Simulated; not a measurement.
Geometry relaxation, with input and output: Zr3HN3F (part 3 of 3)

Continued. System: Zr3HN3F (slab, 8 atoms in the cell). Method: DFT r2SCAN, scalar-relativistic, plane waves, PAW, no spin polarisation; cutoff 500 eV, 9×9×1 k-mesh, Gaussian smearing of 0.1 eV. The structure derives from an entry of the Crystallography Open Database. The input holds or restrains some coordinates. Forces given for the steps count only the free coordinates. It belongs to a series of runs on one base structure; here: HF put at a top Zr site.

Geometry of the input (Å; fractional positions):
```
3.2430  0.0000  0.0000
-1.6215  2.8085  0.0000
0.0000  0.0000  26.1697
N  0.3333  0.6667  0.3248
Zr 0.6667  0.3333  0.3754
N  0.0000  0.0000  0.4260
Zr 0.3333  0.6667  0.4782
N  0.6667  0.3333  0.5266
Zr 0.0000  0.0000  0.5764
F  0.0000  0.0000  0.6841
H  0.2552  0.1958  0.7052
```

## Trajectory as extended XYZ (Å, eV, eV/Å), 12 frames, from step=1 to step=12
```
8
Lattice="3.2430 0.0000 0.0000 -1.6215 2.8085 0.0000 0.0000 0.0000 26.1697" Properties=species:S:1:pos:R:3:forces:R:3 step=1 energy=-14571.62267
N     0.0000    1.8723    8.5000   -0.0006   0.0000   5.1631
Zr    1.6215    0.9362    9.8239    0.0003  -0.0002  -6.6997
N     0.0000    0.0000   11.1479   -0.0012   0.0006   1.5256
Zr    0.0000    1.8723   12.5149    0.0042  -0.0022  -0.0045
N     1.6215    0.9362   13.7821    0.0108   0.0026  -0.1030
Zr    0.0000    0.0000   15.0839    0.0125   0.0276   0.2408
F     0.0000    0.0000   17.9039   -0.3377  -0.3566   0.0574
H     0.5100    0.5500   18.4539    0.3115   0.3283  -0.1799
8
Lattice="3.2430 0.0000 0.0000 -1.6215 2.8085 0.0000 0.0000 0.0000 26.1697" Properties=species:S:1:pos:R:3:forces:R:3 step=2 energy=-14571.66535
N     0.0000    1.8723    8.5000    0.0000   0.0009   5.1721
Zr    1.6215    0.9362    9.8239    0.0010  -0.0006  -6.6900
N     0.0000    0.0000   11.1479    0.0043   0.0068   1.6302
Zr    0.0013    1.8732   12.5213    0.0087   0.0030   0.1180
N     1.6236    0.9383   13.7951   -0.0003  -0.0080   0.0057
Zr    0.0021    0.0036   15.1219   -0.0564  -0.0471  -0.0804
F    -0.0752   -0.0768   18.0015    1.4386   1.5725   0.7707
H     0.5763    0.6171   18.2833   -1.3958  -1.5275  -0.9256
8
Lattice="3.2430 0.0000 0.0000 -1.6215 2.8085 0.0000 0.0000 0.0000 26.1697" Properties=species:S:1:pos:R:3:forces:R:3 step=3 energy=-14571.73622
N     0.0000    1.8723    8.5000   -0.0017  -0.0005   5.1568
Zr    1.6215    0.9362    9.8239    0.0015  -0.0001  -6.6296
N     0.0000    0.0000   11.1479   -0.0107  -0.0082   1.6660
Zr   -0.0007    1.8709   12.5286    0.0042  -0.0018   0.0030
N     1.6190    0.9336   13.8002    0.0030  -0.0056  -0.0099
Zr   -0.0062   -0.0040   15.1232   -0.0879  -0.0674  -0.0325
F    -0.0891   -0.0622   18.0760    1.3207   1.3506  -0.0433
H     0.6116    0.6242   18.0867   -1.2301  -1.2679  -0.1091
8
Lattice="3.2430 0.0000 0.0000 -1.6215 2.8085 0.0000 0.0000 0.0000 26.1697" Properties=species:S:1:pos:R:3:forces:R:3 step=4 energy=-14571.79141
N     0.0000    1.8723    8.5000   -0.0046  -0.0025   5.1595
Zr    1.6215    0.9362    9.8239    0.0020   0.0000  -6.6591
N     0.0000    0.0000   11.1479   -0.0374  -0.0273   1.6262
Zr   -0.0052    1.8675   12.5235   -0.0011  -0.0047   0.0374
N     1.6111    0.9279   13.7931    0.0202   0.0088  -0.0102
Zr   -0.0196   -0.0127   15.1167   -0.0048   0.0064   0.0300
F     0.0520    0.0597   18.0038    0.7770   0.7858  -0.0491
H     0.7547    0.7198   17.9973   -0.7506  -0.7661  -0.1320
8
Lattice="3.2430 0.0000 0.0000 -1.6215 2.8085 0.0000 0.0000 0.0000 26.1697" Properties=species:S:1:pos:R:3:forces:R:3 step=5 energy=-14571.83146
N     0.0000    1.8723    8.5000   -0.0050  -0.0025   5.1645
Zr    1.6215    0.9362    9.8239    0.0024   0.0001  -6.6701
N     0.0000    0.0000   11.1479   -0.0389  -0.0251   1.6208
Zr   -0.0053    1.8678   12.5226    0.0004  -0.0022   0.0502
N     1.6111    0.9288   13.7920    0.0202   0.0060  -0.0423
Zr   -0.0216   -0.0120   15.1167   -0.0246   0.0013   0.0740
F     0.0800    0.1075   17.9294    0.0077   0.0328  -0.1524
H     0.7951    0.7104   17.8079    0.0365  -0.0116  -0.0413
8
Lattice="3.2430 0.0000 0.0000 -1.6215 2.8085 0.0000 0.0000 0.0000 26.1697" Properties=species:S:1:pos:R:3:forces:R:3 step=6 energy=-14571.86569
N     0.0000    1.8723    8.5000   -0.0057  -0.0027   5.1759
Zr    1.6215    0.9362    9.8239    0.0031   0.0004  -6.6800
N     0.0000    0.0000   11.1479   -0.0425  -0.0223   1.6448
Zr   -0.0056    1.8682   12.5241   -0.0002   0.0009   0.0430
N     1.6104    0.9300   13.7931    0.0168   0.0079  -0.0770
Zr   -0.0254   -0.0110   15.1217    0.0068   0.0386   0.0494
F     0.1026    0.1499   17.7403   -0.1068  -0.0939   0.0152
H     0.8631    0.7064   17.6590    0.1285   0.0711  -0.1711
8
Lattice="3.2430 0.0000 0.0000 -1.6215 2.8085 0.0000 0.0000 0.0000 26.1697" Properties=species:S:1:pos:R:3:forces:R:3 step=7 energy=-14571.89400
N     0.0000    1.8723    8.5000   -0.0057  -0.0016   5.1852
Zr    1.6215    0.9362    9.8239    0.0038   0.0007  -6.6948
N     0.0000    0.0000   11.1479   -0.0392  -0.0082   1.6550
Zr   -0.0047    1.8707   12.5243    0.0011   0.0047   0.0295
N     1.6121    0.9345   13.7903    0.0116  -0.0018  -0.1093
Zr   -0.0258   -0.0052   15.1234   -0.0144   0.0049   0.0106
F     0.1300    0.1474   17.6175   -0.1744  -0.1388   0.1026
H     0.9003    0.6872   17.4688    0.2171   0.1400  -0.1789
8
Lattice="3.2430 0.0000 0.0000 -1.6215 2.8085 0.0000 0.0000 0.0000 26.1697" Properties=species:S:1:pos:R:3:forces:R:3 step=8 energy=-14571.91658
N     0.0000    1.8723    8.5000   -0.0064  -0.0016   5.1954
Zr    1.6215    0.9362    9.8239    0.0052   0.0012  -6.7387
N     0.0000    0.0000   11.1479   -0.0434  -0.0053   1.6135
Zr   -0.0050    1.8714   12.5192   -0.0033   0.0046   0.0286
N     1.6115    0.9355   13.7766    0.0043  -0.0007  -0.0880
Zr   -0.0305   -0.0044   15.1164   -0.0061  -0.0077   0.0752
F     0.1895    0.1725   17.5591    0.0002  -0.0235  -0.0267
H     0.9689    0.6807   17.2898    0.0491   0.0329  -0.0594
8
Lattice="3.2430 0.0000 0.0000 -1.6215 2.8085 0.0000 0.0000 0.0000 26.1697" Properties=species:S:1:pos:R:3:forces:R:3 step=9 energy=-14571.92247
N     0.0000    1.8723    8.5000   -0.0067  -0.0019   5.2093
Zr    1.6215    0.9362    9.8239    0.0065   0.0014  -6.7782
N     0.0000    0.0000   11.1479   -0.0368  -0.0058   1.6044
Zr   -0.0034    1.8713   12.5164    0.0004  -0.0014   0.0347
N     1.6147    0.9348   13.7664   -0.0116  -0.0176  -0.0723
Zr   -0.0288   -0.0066   15.1180    0.0807   0.0196  -0.1158
F     0.3015    0.1776   17.4487   -0.1796  -0.0840   0.2508
H     1.0361    0.7375   17.1164    0.1470   0.0897  -0.1327
8
Lattice="3.2430 0.0000 0.0000 -1.6215 2.8085 0.0000 0.0000 0.0000 26.1697" Properties=species:S:1:pos:R:3:forces:R:3 step=10 energy=-14571.92628
N     0.0000    1.8723    8.5000   -0.0034  -0.0009   5.2085
Zr    1.6215    0.9362    9.8239    0.0063   0.0012  -6.8022
N     0.0000    0.0000   11.1479   -0.0009   0.0029   1.5526
Zr    0.0021    1.8731   12.5120    0.0022   0.0059  -0.0034
N     1.6243    0.9380   13.7522   -0.0291   0.0096   0.0052
Zr   -0.0123    0.0011   15.1066    0.0192  -0.0086   0.0827
F     0.3132    0.2114   17.4654    0.1480   0.0687  -0.1251
H     1.1047    0.6789   17.0817   -0.1418  -0.0787   0.0809
8
Lattice="3.2430 0.0000 0.0000 -1.6215 2.8085 0.0000 0.0000 0.0000 26.1697" Properties=species:S:1:pos:R:3:forces:R:3 step=11 energy=-14571.92739
N     0.0000    1.8723    8.5000   -0.0028  -0.0012   5.2089
Zr    1.6215    0.9362    9.8239    0.0046   0.0020  -6.7877
N     0.0000    0.0000   11.1479   -0.0015   0.0020   1.5890
Zr    0.0017    1.8734   12.5154   -0.0004   0.0010  -0.0010
N     1.6233    0.9377   13.7574   -0.0008  -0.0001   0.0090
Zr   -0.0084   -0.0022   15.1159   -0.0080  -0.0064  -0.0278
F     0.3185    0.1952   17.4681   -0.0248  -0.0171   0.0070
H     1.1030    0.6671   17.0952    0.0334   0.0201   0.0033
8
Lattice="3.2430 0.0000 0.0000 -1.6215 2.8085 0.0000 0.0000 0.0000 26.1697" Properties=species:S:1:pos:R:3:forces:R:3 step=12 energy=-14571.92750
N     0.0000    1.8723    8.5000   -0.0028  -0.0014   5.2083
Zr    1.6215    0.9362    9.8239    0.0046   0.0022  -6.7893
N     0.0000    0.0000   11.1479   -0.0021   0.0003   1.5806
Zr    0.0016    1.8732   12.5147   -0.0001   0.0001  -0.0003
N     1.6230    0.9372   13.7570   -0.0010  -0.0006   0.0011
Zr   -0.0086   -0.0034   15.1132    0.0000  -0.0001  -0.0032
F     0.3182    0.1914   17.4682    0.0023   0.0006   0.0015
H     1.1063    0.6627   17.1019   -0.0008  -0.0011   0.0014
```

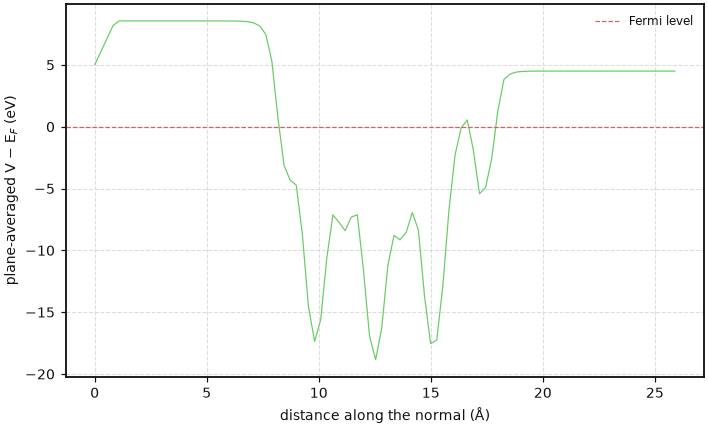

Plane average of the electrostatic potential energy of an electron across the cell, from the Fermi level. The vacuum level lies 4.50 eV above the Fermi level on the upper side and 8.56 eV on the lower.

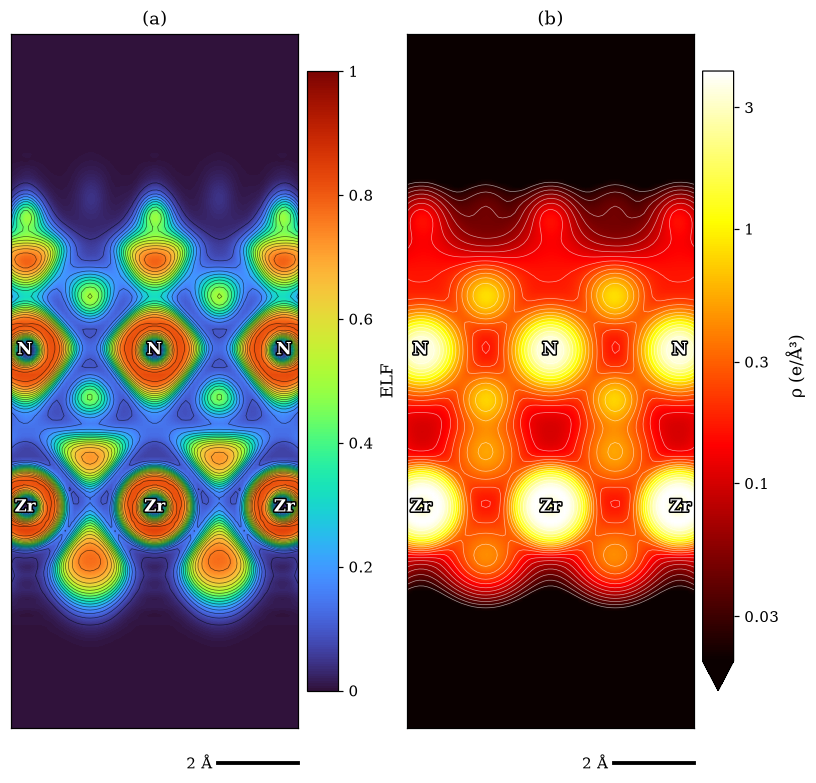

(a) ELF; (b) valence pseudo-density on the (100) plane of the calculation cell, a cut from vacuum to vacuum. The section cuts through Zr and N sites. Zr–Zr (3.24 Å): ρ is about 0.17 e/Å³ halfway; the ELF is about 0.15 at the midpoint; no shared electron pair. The density dies away to nearly zero in the vacuum. The strong features right at Zr lie inside the PAW spheres (semicore, d or f shells) and say nothing about bonding. The fields are those of the smooth PAW valence density.

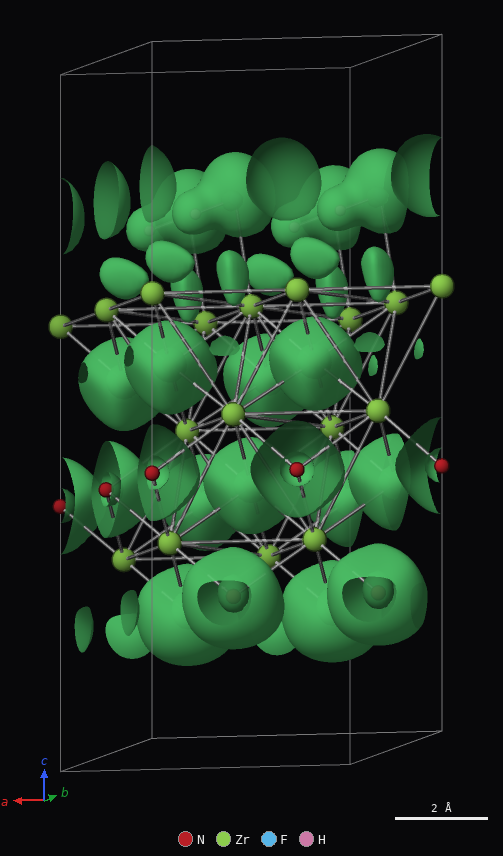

Isosurface of the electron localisation function at 0.6 (green), seen at an oblique angle. Core shells and regions of very low density are left out. Sticks mark near contacts. Values along the shortest contacts: Zr–N (2.25 Å): the ELF peaks at about 0.80 in the valence shell of N, 0.6 Å from its nucleus, and drops to about 0.15 between the two atoms; no shared pair; the contact is polar.

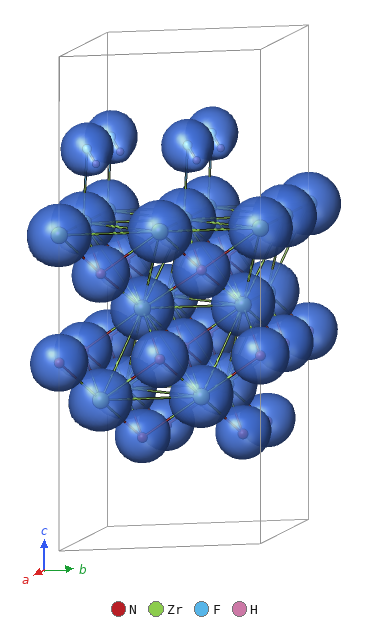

Isosurface of the valence electron density at 0.6 e/Å³ (blue), seen slightly off an axis. Sticks mark near contacts. At this value the density breaks into separate islands; it holds about 70 % of the electrons treated as valence (semicore included). It is pinched off along the Zr–N (2.25 Å), Zr–F (2.39 Å) and Zr–Zr (3.20 Å) contacts. On the grid the lowest density along these lines, outside the cores, is 1.8 e/Å³ (F–H, 0.99 Å), 0.49 e/Å³ (Zr–N, 2.25 Å), 0.26 e/Å³ (Zr–F, 2.39 Å) and 0.17 e/Å³ (Zr–Zr, 3.20 Å).

Run time: the r2SCAN relaxation behind this (8 atoms in its input) took 4.4 min of wall time on 4 threads of Arm Neoverse V2, with a peak memory of 1.3 GiB. The command was `dft run input.yaml --threads 4 --pin off --max-ram 10240MiB --backend cpu --events-out ev --progress --plain --runs-dir out`. The host was shared with other jobs. The program was a development build.
